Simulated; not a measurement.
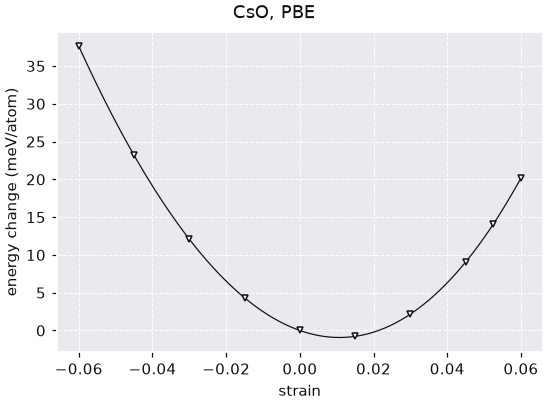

The plot gives the computed energy change against strain for CsO, space group Immm (No. 71).

The given structure:
```xyz
4
Lattice="-2.1610 3.2150 3.7585 2.1610 -3.2150 3.7585 2.1610 3.2150 -3.7585" Properties=species:S:1:pos:R:3 pbc="T T T"
Cs    0.0000    0.0000    1.8793
Cs    0.0000    0.0000    5.6378
O     0.0000    3.9866    0.0000
O     0.0000    2.4434    0.0000
```

How it was computed, with an electronic-structure code: homogeneous strain of a crystal along one Voigt pattern with engineering shear, fractional coordinates fixed, by plane-wave density functional theory with PAW datasets, free energies less that of the undisturbed cell, pressure positive in compression; scalar-relativistic. Level: PBE, no spin polarisation.

- wave cutoff: 420 eV
- k mesh: 8×8×8
- occupations: Gaussian
- smearing width: 0.05 eV
- k shift: (0, 0, 0) (mesh steps)
- start: as given
- strain pattern: (1, -1, 0, 0, 0, 0) (xx yy zz yz xz xy with engineering shear)

From this curve and the settings, what does the calculation give for the tensile stress summed over the strain pattern, pressure and gap on the k mesh at the same points?

The tensile stress summed over the strain pattern rises from −6.6 GPa at strain −0.0600 to 5.2 GPa at 0.0600, and changes sign near 0.011. The pressure goes from 0.433 GPa at strain −0.0600 to 1.920 GPa at 0.0600, not monotonically, with a low of 0.378 GPa at −0.0450. The gap on the k mesh stays open and runs from 1.884 eV at strain −0.0600 to 1.538 eV at 0.0600, with its largest value, 1.896 eV, at −0.0450.

| strain | tensile stress summed over the strain pattern (GPa) | pressure (GPa) | gap on the k mesh (eV) |
| --- | --- | --- | --- |
| −0.0600 | −6.6 | 0.433 | 1.884 |
| −0.0450 | −5.2 | 0.378 | 1.896 |
| −0.0300 | −3.9 | 0.390 | 1.889 |
| −0.0150 | −2.5 | 0.467 | 1.862 |
| 0.0000 | −1.1 | 0.612 | 1.818 |
| 0.0150 | 0.4 | 0.827 | 1.761 |
| 0.0300 | 1.9 | 1.114 | 1.693 |
| 0.0450 | 3.5 | 1.477 | 1.618 |
| 0.0525 | 4.3 | 1.688 | 1.578 |
| 0.0600 | 5.2 | 1.920 | 1.538 |

Keep in mind: reference crystal is not relaxed.

Cost: 9 of the runs behind this (PBE single point; inputs of 4 atoms) took 10 to 12 s of wall time each (median 11 s), on one thread (processor not recorded). The program was a development build.
